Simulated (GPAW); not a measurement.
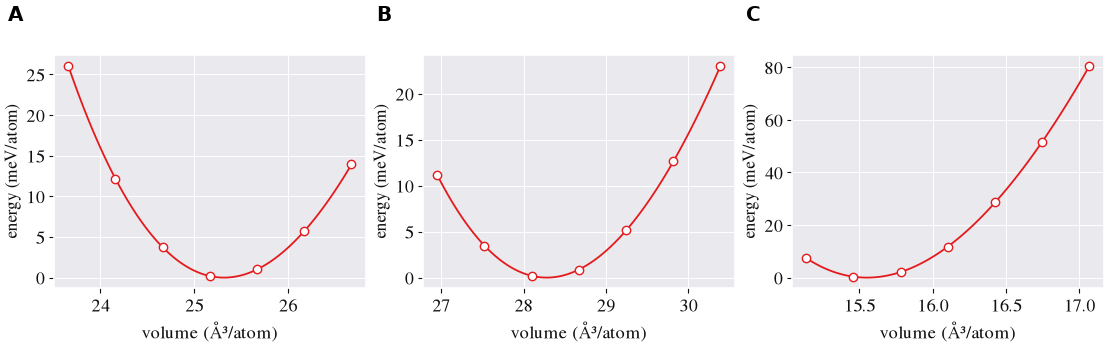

Each panel shows the energy against volume for one of these solids: InP, F-43m (No. 216); NbP, I4_1md (No. 109); PbSe, Fm-3m (No. 225).

Method: PAW DFT in plane waves, on a grid or in atomic orbitals, no spin polarisation; energies at scaled volumes of the given cell, shape and fractions fixed, counted from the fit's minimum, third-order Birch-Murnaghan fit (GPAW 26.7.0). Level: PBEsol.

**Match the panels to the solids.**

A is InP (energy from 0.19 meV/atom to 26.05 meV/atom, V0 25.32 Å³/atom, B0 67.5 GPa); B is PbSe (energy from 0.19 meV/atom to 23.04 meV/atom, V0 28.28 Å³/atom, B0 52.8 GPa); C is NbP (energy from 0.35 meV/atom to 80.60 meV/atom, V0 15.55 Å³/atom, B0 206 GPa).

For NbP, limits of the calculation: the atomic fractions, and in a volume scan the shape, are frozen while scaling, which makes layered, chain and framework solids too stiff.

For PbSe, limits of the calculation: spin-orbit coupling left out, heavy elements.

Run times: 3 timed runs behind this (PBEsol equation of state; inputs of 2 to 4 atoms) took 91 s to 16 min of wall time each, on 1 to 4 threads or MPI ranks of various Arm Neoverse and Intel Xeon processors. The hosts were shared, so the times are rough.
